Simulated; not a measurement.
A periodic structure is given below.

```xyz
8
Lattice="4.6499 0.0000 0.0000 0.0000 4.6499 0.0000 0.0000 0.0000 4.6499" Properties=species:S:1:pos:R:3 pbc="T T T"
Zn    0.0000    0.0000    0.0000
O     1.1625    1.1625    1.1625
Zn    0.0000    2.3249    2.3249
O     1.1625    3.4874    3.4874
Zn    2.3249    0.0000    2.3249
O     3.4874    1.1625    3.4874
Zn    2.3249    2.3249    0.0000
O     3.4874    3.4874    1.1625
```

What crystal do these data define?

The material is ZnO. The lattice is face-centred cubic and the space group F-43m (No. 216). The structure is of the kind named zinc blende (sphalerite type). In the cell are 4 Zn, 4 O, which makes 4 formula units. Zn is linked to four O in a tetrahedral arrangement at 2.01 Å. About every O there are four Zn in a tetrahedral arrangement at 2.01 Å. The bonds build a three-dimensional framework.

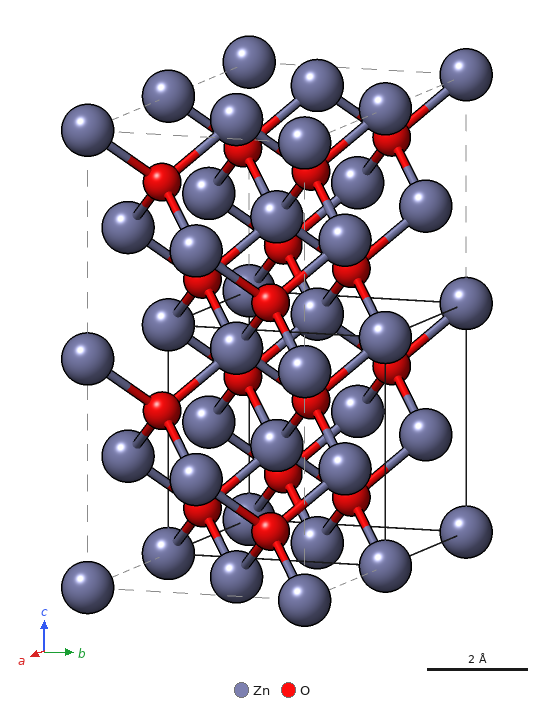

Structure drawing (ball-and-stick), viewed slightly off an axis. A 2×1×2 array of cells is drawn; the conventional unit cell has the solid edges. Colours: zinc blue, oxygen red.

The initial geometry was a structure as deposited in the Crystallography Open Database. The cell was then strained or its atoms displaced on purpose. A calculation with the program used it as input.

Run time: the PBE single point behind this (2 atoms in its input) took 3.5 s (wall time) on one thread (processor not recorded). Command: `dft run input.yaml --threads 1 --pin off --max-ram 1331MiB --backend cpu --events-out ev --progress --plain --runs-dir out`. The program was a development build.
